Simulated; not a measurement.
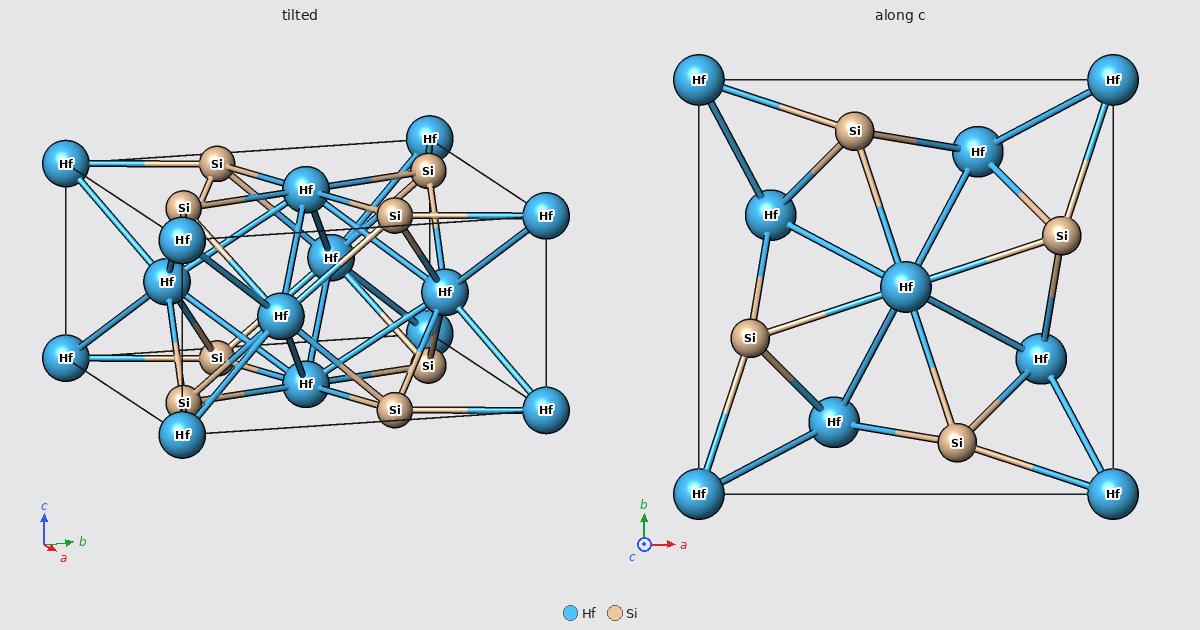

This ball-and-stick model is shown slightly off an axis and along the c axis. The conventional unit cell is outlined; an atom on or near a face, edge or corner is repeated at each equivalent position. Cell: a = 7.03 Å, b = 7.03 Å, c = 3.67 Å, α = 90.00°, β = 90.00°, γ = 90.00°.

The model was built from a structure listed in the Materials Project. Earlier steps of the study may have refined or changed the cell and positions. The program was used for an electronic-structure calculation on it.

### Describe the crystal.

The compound is Hf3Si2. The structure has P4/mbm (No. 127) symmetry and a primitive tetragonal lattice. The cell comprises 2 formula units: 6 Hf, 4 Si. The numbers of neighbours within bonding distance are Hf 10 to 12 (mean 10.7) and Si 9. Some metal-metal contacts may not be counted.

The numbers come from DFT PBE, scalar-relativistic, plane waves, PAW, using a kinetic-energy cutoff of 420 eV, a 6×6×10 grid in reciprocal space, Gaussian smearing of 0.1 eV, no spin polarisation.

### Is it conducting or gapped at this level?

No gap: in this calculation bands cross the Fermi level.

### What does a Bader analysis give?

Hf +0.84 to +1.12 e; Si -1.54 e.

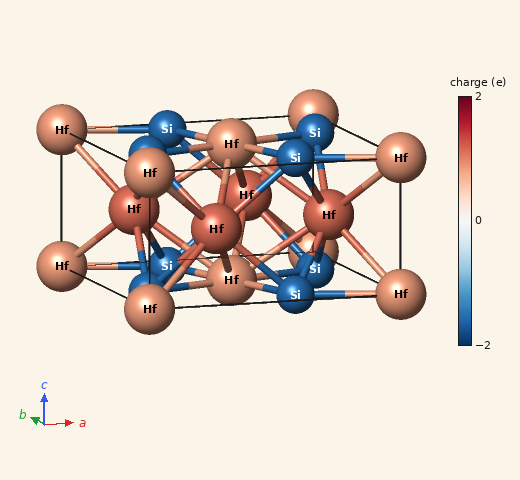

The atoms coloured by those charges. The run's cell of 10 atoms is drawn.

### Is the structure relaxed at this level of theory?

Yes. All forces vanish to within 0.01 eV/Å. The pressure is 0.0 GPa, close to zero.

Run time: the PBE single point behind this (10 atoms in its input) took 4.2 min on one thread of Intel Xeon Platinum 8488C (Sapphire Rapids), with a peak memory of 1.6 GiB. Command: `dft run input.yaml --threads 1 --pin off --max-ram 2560MiB --backend cpu --events-out ev --progress --plain --runs-dir out`. The host was shared with other jobs. The program was a development build.
